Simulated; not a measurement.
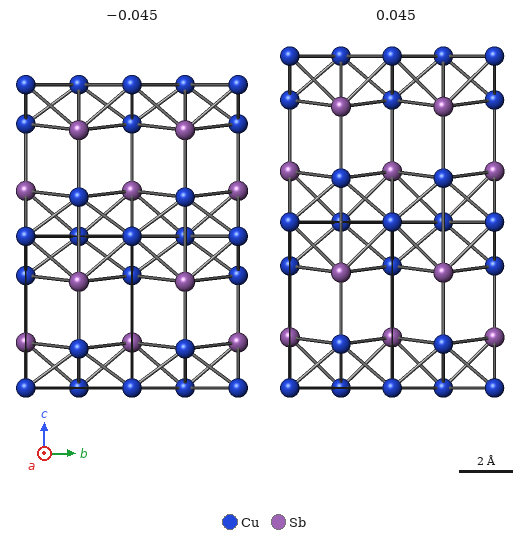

A crystal of Cu2Sb (set up in P4/nmm), under uniaxial strain along c (a, b and atoms relaxed), with energies (extrapolated to zero smearing) counted from the relaxed crystal, which is the row at zero. The picture shows the first and the last member. The picture is a ball-and-stick view of the cell of the calculation, repeated 1 × 2 × 2 with one cell outlined, seen along the a axis.

Computed with an electronic-structure code: DFT PBEsol, scalar-relativistic, plane waves, PAW. Set-up: plane-wave cutoff 420 eV; k-point mesh 10 × 10 × 6; occupations gaussian; smearing width 0.1 eV; no spin polarisation; force threshold 0.008 eV/Å.

| strain | energy (meV/atom) | a (Å) | c (Å) |
| --- | --- | --- | --- |
| −0.045 | 13.25 | 4.040 | 5.770 |
| −0.03 | 5.98 | 4.006 | 5.861 |
| −0.015 | 1.44 | 3.981 | 5.952 |
| 0.0 | 0.00 | 3.958 | 6.042 |
| 0.015 | ? | ? | ? |
| 0.03 | 4.75 | 3.914 | 6.224 |
| 0.045 | 10.38 | 3.894 | 6.314 |

Question: One row is withheld. What does the calculation give there?

Answer: A parabola through three neighbouring rows (−0.015, 0.0, 0.03) gives, with Lagrange weights, (−0.3333)(1.44) + (1.0000)(0.00) + (0.3333)(4.75) = 1.10 meV/atom. The calculation gives 1.30 meV/atom (a = 3.935 Å, c = 6.133 Å). The estimate is 0.20 meV/atom too low. From the first member to the last: Cu–Sb 3.221 → 3.594 Å, Cu–Sb 2.550 → 2.720 Å, Cu–Cu 2.857 → 2.754 Å.

The whole series:

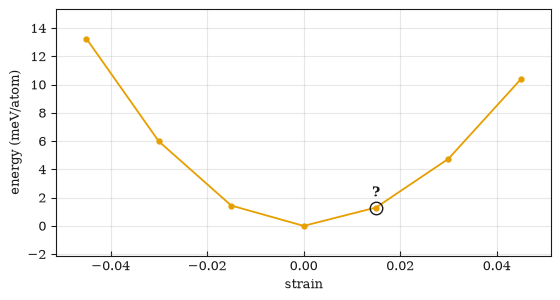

Whether another phase lies lower wasn't checked.

Wall time of the runs with 6 atoms in the input, where recorded: PBEsol single point, 37 s on one thread of Arm Neoverse V1; PBEsol cell relaxation (6 runs), 72 to 88 s each on one thread of Intel Xeon 6975P-C (Granite Rapids). Launch command: `dft run input.yaml --threads 1 --pin off --max-ram 2560MiB --backend cpu --events-out ev --progress --plain --runs-dir out`. Each time covers all that its run computed. The hosts were shared, and the program was a development build.
